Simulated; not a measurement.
## Two runs on Ca₄Sb₂O

System: Ca₄Sb₂O (I4/mmm, 7 atoms in the cell).
Method of run A: DFT, LDA, dispersion d3bj, plane waves, PAW, no spin polarisation.

The structure derives from an entry of the Crystallography Open Database. Text and figures count atoms from 1; the logs count them from 0 in places.

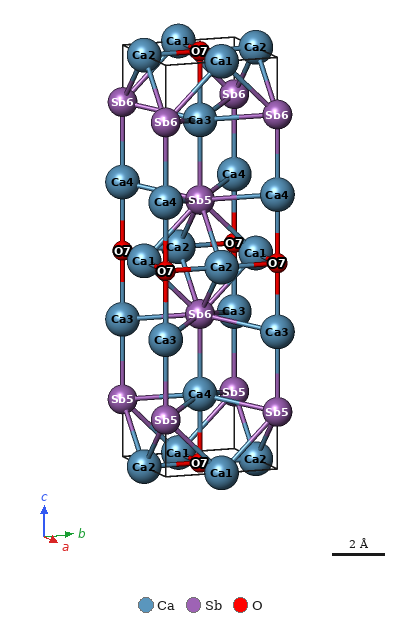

Fig. 1: The starting structure (ball-and-stick view of the cell 2 times as large as that of the calculation, set on its symmetry axes, seen slightly off an axis; atoms are numbered from 1 in the order of the input).

**Input, run A**
```yaml
crystal:
  lattice:
    - [-2.3385, 2.3385, 8.171]
    - [2.3385, -2.3385, 8.171]
    - [2.3385, 2.3385, -8.171]
  atoms:
    - { symbol: Ca, position: [0.5, 0.0, 0.5] }
    - { symbol: Ca, position: [0.0, 0.5, 0.5] }
    - { symbol: Ca, position: [0.3332, 0.3332, 0.0] }
    - { symbol: Ca, position: [0.6668, 0.6668, 0.0] }
    - { symbol: Sb, position: [0.1387, 0.1387, 0.0] }
    - { symbol: Sb, position: [0.8613, 0.8613, 0.0] }
    - { symbol: O, position: [0.5, 0.5, 0.0] }
basis:
  ecutwfc: 420
kpoints:
  mp_grid: { grid: [8, 8, 8] }
hamiltonian:
  xc: lda
  dispersion: d3bj
scf:
  occupations: { method: gaussian, width: 0.02 }
  mixing: { preconditioner: local_kerker }
output:
  forces: true
  eigenvalues: true
  stress: true
relax:
  adjacent_minimum: "off"
  f_tol: 0.02
  max_steps: 70
  cell: { stress_tol: 0.1 }
```

Launched with:
```bash
dft run input.yaml --threads 2 --pin off --max-ram 5120MiB --backend cpu --events-out ev --progress --plain --runs-dir out
```

Hardware: 2 threads of Arm Neoverse V1, 24 GiB of memory available, shared host.

**Output, shortened to warnings, some set-up lines, iterations and results (run A)**
```
Warning: the engine holds no damping parameters fitted to this dispersion correction and functional, so the run takes those fitted to pbe (hamiltonian.dispersion, under Limitations)
Basis set: ecut = 420 eV, 3507 PW (Γ), FFT grids on a1+a3, a2+a3, a3
Symmetry: 16 space group operations
k-points: 59 of 512
Initial density: superposition of atomic densities (neutral atoms: chi_scale 0, normalization atom), corrected by the library's trained network
[...]
SCF iter   1: F=—  HF=-20329.357324 eV  |F-HF|=—  |Δ(HF+E_count)|=         —  Δρ=8.16e-3  dr2=9.09e-2  ethr=1.77e-3  ⟨swp⟩=12.3  Hψ=14222  notcnv=0  defer=1
SCF iter   2: F=—  HF=-20329.340112 eV  |F-HF|=—  |Δ(HF+E_count)|=   1.72e-2  Δρ=3.35e-3  dr2=8.63e-3  ethr=1.20e-4  ⟨swp⟩=2.5  Hψ=4274  notcnv=0  defer=146
SCF iter   3: F=—  HF=-20329.338738 eV  |F-HF|=—  |Δ(HF+E_count)|=   1.37e-3  Δρ=1.60e-3  dr2=2.64e-3  ethr=1.14e-5  ⟨swp⟩=2.0  Hψ=3600  notcnv=0  defer=146
SCF iter   4: F=—  HF=-20329.338348 eV  |F-HF|=—  |Δ(HF+E_count)|=   3.90e-4  Δρ=2.12e-4  dr2=5.28e-5  ethr=3.48e-6  ⟨swp⟩=2.0  Hψ=3409  notcnv=0  defer=146
SCF iter   5: F=—  HF=-20329.338349 eV  |F-HF|=—  |Δ(HF+E_count)|=   1.44e-6  Δρ=4.06e-5  dr2=9.62e-6  ethr=6.95e-8  ⟨swp⟩=2.0  Hψ=3219  notcnv=0  defer=146
[... 42 lines ...]
SCF iter   2: F=—  HF=-20329.727361 eV  |F-HF|=—  |Δ(HF+E_count)|=   6.23e-7  Δρ=2.91e-6  dr2=3.15e-9  ethr=1.98e-11  ⟨swp⟩=3.4  Hψ=6402  notcnv=0
SCF iter   3: F=—  HF=-20329.727361 eV  |F-HF|=—  |Δ(HF+E_count)|=  1.93e-10  Δρ=9.53e-7  dr2=7.38e-10  ethr=4.15e-12  ⟨swp⟩=2.2  Hψ=3653  notcnv=0
SCF iter   4: F=-20329.727361 eV  HF=-20329.727361 eV  |F-HF|=7.64e-11  |Δ(HF+E_count)|=  1.09e-10  Δρ=2.84e-7  dr2=9.71e-11  ethr=1.00e-12  ⟨swp⟩=6.6  Hψ=9685  notcnv=0
SCF 7 converged in 4 iterations: F = -20329.727361 eV  dr2 = 9.71e-11
relax step   7: F+E_penalty+E_count = -20329.72736129 eV  Δ(F+E_penalty+E_count) = +1.688e-4 eV  max|allowed force component| = 2.683e-3 eV/Å  Δτ_max = 0.0000 Å  P = -0.003 …
basis re-selected at this cell: Δ(F+E_penalty+E_count) = +1.688e-4 eV, ΔP = -0.001 GPa vs the last step (what re-selecting the basis moved, of the pressure what is left beyond the Pulay correction that the steps carried, after the strain that the cell walked since its last selection, with what the …
SCF converged after 4 iterations
Free energy (F): -20329.727361 eV
Harris-Foulkes:  -20329.727361 eV  (|F-HF|=7.64e-11)
Internal energy: -20329.727361 eV  (E = F + TS)
E sigma→0 (E₀):  -20329.727361 eV
Fermi energy:    9.518085 eV
--- Per-component energies (eV) ---
  E_band       = -798.487230
  E_kinetic    = 1717.571929
  E_local      = -6447.338298  (includes V_loc(G=0)·N_el)
  E_nonlocal   = 1054.234857
  E_hartree    = 2577.244818
  E_xc         = -897.219636
  E_vxc        = -978.664134  (∫ρ·V_xc dr)
  E_paw        = -12269.638831  (= ΣΔE_a)
  E_vpaw       = -1298.783961  (= ΣTr[D̂ρ^β])
  E_aug_tail   = 0.002455  (compensation charges beyond the density's cutoff)
  E_ewald      = -6064.242567
  E_disp       = -2.689320  (pairwise vdW)
  E_core_change = 2.347232  (= ΣΔE_core)
  E_smearing   = -0.000000  (= −TS)
  E_closure    = 0.000000  (closes the sum)
  Σ components = -20329.727361   (vs F -20329.727361, Δ=0.00e0)
--- Forces (eV/Å), atoms counted from 1 ---
  atom   1  Ca     0.00000000     0.00000000     0.00000000
  atom   2  Ca     0.00000000     0.00000000     0.00000000
  atom   3  Ca     0.00000000     0.00000000    -0.00051950
  atom   4  Ca     0.00000000    -0.00000000     0.00051950
  atom   5  Sb     0.00000000     0.00000000     0.00268332
  atom   6  Sb     0.00000000    -0.00000000    -0.00268332
  atom   7  O     -0.00000000     0.00000000     0.00000000
  max |Σ_I F_I| component: 1.73e-18 eV/Å
--- Stress (GPa, compression-positive) ---
        0.000833       0.000000       0.000000
        0.000000       0.000833      -0.000000
        0.000000      -0.000000      -0.009650
  P = ⅓ Tr σ = -0.0027 GPa (-0.027 kbar)
--- Relaxed structure (5 steps of the walk, 5 accepted, 2 SCFs on fresh bases) ---
  F+E_penalty+E_count = -20329.72736129 eV   max|allowed force component| = 2.683e-3 eV/Å   (the final SCF, on the basis selected at the relaxed cell)
  cell:  # Å, volume = 159.5938 Å³
    - [-2.2601295471555165, 2.2601295471555165, 7.81068819740722]
[...]
```

For run B the input was changed thus:
```diff
-  xc: lda
+  xc: pbe
-  mixing: { preconditioner: local_kerker }
```

How does run B compare with run A?

The total energies belong to different methods, so their difference says nothing on which is more stable or more accurate. The gap on the mesh goes from 0.62 to 0.85 eV. The volume per atom goes from 22.80 to 24.77 Å³. The functional changes from LDA to PBE. The SCF takes 27 iterations over all geometry steps against 38. On the same kind of shared host run B took about 0.65 times as long.

**Output, shortened to warnings, some set-up lines, iterations and results (run B)**
```
Basis set: ecut = 420 eV, 3507 PW (Γ), FFT grids on a1+a3, a2+a3, a3, exchange–correlation on 64×64×120 points (8 copies of the dense FFT grid, shifted against one another)
Symmetry: 16 space group operations
k-points: 59 of 512
Initial density: superposition of atomic densities (neutral atoms: chi_scale 0, normalization atom), corrected by the library's trained network
[...]
SCF iter   1: F=—  HF=-20815.209142 eV  |F-HF|=—  |Δ(HF+E_count)|=         —  Δρ=1.16e-3  dr2=3.09e-3  ethr=1.77e-3  ⟨swp⟩=12.3  Hψ=14247  notcnv=0  defer=3
SCF iter   2: F=—  HF=-20815.212398 eV  |F-HF|=—  |Δ(HF+E_count)|=   3.26e-3  Δρ=8.81e-4  dr2=2.35e-3  ethr=4.07e-6  ⟨swp⟩=3.2  Hψ=6136  notcnv=0  defer=114
SCF iter   3: F=—  HF=-20815.212448 eV  |F-HF|=—  |Δ(HF+E_count)|=   5.07e-5  Δρ=5.26e-4  dr2=5.87e-4  ethr=3.09e-6  ⟨swp⟩=2.0  Hψ=3293  notcnv=0  defer=114
SCF iter   4: F=—  HF=-20815.212541 eV  |F-HF|=—  |Δ(HF+E_count)|=   9.23e-5  Δρ=3.19e-4  dr2=2.79e-4  ethr=7.72e-7  ⟨swp⟩=2.0  Hψ=3278  notcnv=0  defer=114
SCF iter   5: F=—  HF=-20815.212492 eV  |F-HF|=—  |Δ(HF+E_count)|=   4.87e-5  Δρ=1.50e-4  dr2=7.22e-5  ethr=3.68e-7  ⟨swp⟩=2.0  Hψ=3274  notcnv=0  defer=114
[... 25 lines ...]
SCF iter   4: F=—  HF=-20815.242740 eV  |F-HF|=—  |Δ(HF+E_count)|=   1.56e-7  Δρ=1.30e-6  dr2=4.70e-9  ethr=1.24e-10  ⟨swp⟩=2.1  Hψ=3608  notcnv=0
SCF iter   5: F=—  HF=-20815.242740 eV  |F-HF|=—  |Δ(HF+E_count)|=   2.85e-9  Δρ=4.35e-7  dr2=4.86e-10  ethr=6.19e-12  ⟨swp⟩=2.0  Hψ=3277  notcnv=0
SCF iter   6: F=-20815.242740 eV  HF=-20815.242740 eV  |F-HF|=2.18e-11  |Δ(HF+E_count)|=  3.20e-10  Δρ=1.30e-7  dr2=2.59e-11  ethr=1.00e-12  ⟨swp⟩=5.3  Hψ=8652  notcnv=0
SCF 4 converged in 6 iterations: F = -20815.242740 eV  dr2 = 2.59e-11
relax step   4: F+E_penalty+E_count = -20815.24274025 eV  Δ(F+E_penalty+E_count) = +2.354e-3 eV  max|allowed force component| = 1.667e-2 eV/Å  Δτ_max = 0.0000 Å  P = -0.010 …
basis re-selected at this cell: Δ(F+E_penalty+E_count) = +2.354e-3 eV, ΔP = -0.020 GPa vs the last step (what re-selecting the basis moved, of the pressure what is left beyond the Pulay correction that the steps carried, after the strain that the cell walked since its last selection, with what the …
SCF converged after 6 iterations
Free energy (F): -20815.242740 eV
Harris-Foulkes:  -20815.242740 eV  (|F-HF|=2.18e-11)
Internal energy: -20815.242740 eV  (E = F + TS)
E sigma→0 (E₀):  -20815.242740 eV
Fermi energy:    8.902499 eV
--- Per-component energies (eV) ---
  E_band       = -859.708625
  E_kinetic    = 1710.085715
  E_local      = -6667.323403  (includes V_loc(G=0)·N_el)
  E_nonlocal   = 1029.464428
  E_hartree    = 2668.337392
  E_xc         = -904.905391
  E_vxc        = -978.719857  (∫ρ·V_xc dr)
  E_paw        = -12745.979408  (= ΣΔE_a)
  E_vpaw       = -1289.892687  (= ΣTr[D̂ρ^β])
  E_aug_tail   = 0.002392  (compensation charges beyond the density's cutoff)
  E_ewald      = -5902.455149
  E_disp       = -2.469317  (pairwise vdW)
  E_smearing   = -0.000000  (= −TS)
  E_closure    = 0.000000  (closes the sum)
  Σ components = -20815.242740   (vs F -20815.242740, Δ=0.00e0)
--- Forces (eV/Å), atoms counted from 1 ---
  atom   1  Ca     0.00000000     0.00000000    -0.00000000
  atom   2  Ca     0.00000000     0.00000000    -0.00000000
  atom   3  Ca     0.00000000    -0.00000000     0.00700218
  atom   4  Ca     0.00000000    -0.00000000    -0.00700218
  atom   5  Sb     0.00000000     0.00000000     0.01667493
  atom   6  Sb    -0.00000000     0.00000000    -0.01667493
  atom   7  O      0.00000000     0.00000000    -0.00000000
  max |Σ_I F_I| component: 3.47e-18 eV/Å
--- Stress (GPa, compression-positive) ---
        0.013902       0.000000       0.000000
        0.000000       0.013902       0.000000
       -0.000000      -0.000000      -0.058423
  P = ⅓ Tr σ = -0.0102 GPa (-0.102 kbar)
--- Relaxed structure (3 steps of the walk, 3 accepted, 1 SCFs on fresh bases) ---
  F+E_penalty+E_count = -20815.24274025 eV   max|allowed force component| = 1.667e-2 eV/Å   (the final SCF, on the basis selected at the relaxed cell)
  cell:  # Å, volume = 173.3556 Å³
    - [-2.3184893974334133, 2.3184893974334133, 8.062459950145474]
    - [2.3184893974334133, -2.3184893974334133, 8.062459950145474]
[...]
```

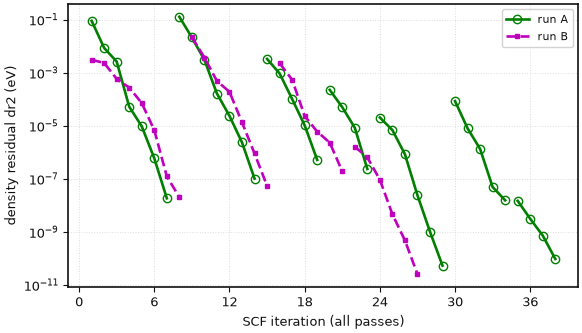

Fig. 2: Convergence of the two runs: density residual dr2 against the SCF iteration. A break in a curve parts two SCF passes. Run A takes 38 iterations in all, and run B takes 27.

**The two runs side by side**

| quantity | run A | run B |
| --- | --- | --- |
| outcome | converged | converged |
| free energy per atom (eV) | −2904.2468 | −2973.6061 |
| gap on the mesh (eV) | 0.62 | 0.85 |
| pressure (GPa) | 0.00 | −0.01 |
| volume per atom (Å³) | 22.80 | 24.77 |
| largest force (eV/Å) | 0.003 | 0.017 |
| SCF iterations | 38 | 27 |
| irreducible k-points | 59 | 59 |
| wall time (shared host) | 1.7 min | 66 s |

For run A: Warnings: the dispersion correction has no parameters fitted for this combination and takes those fitted for PBE.
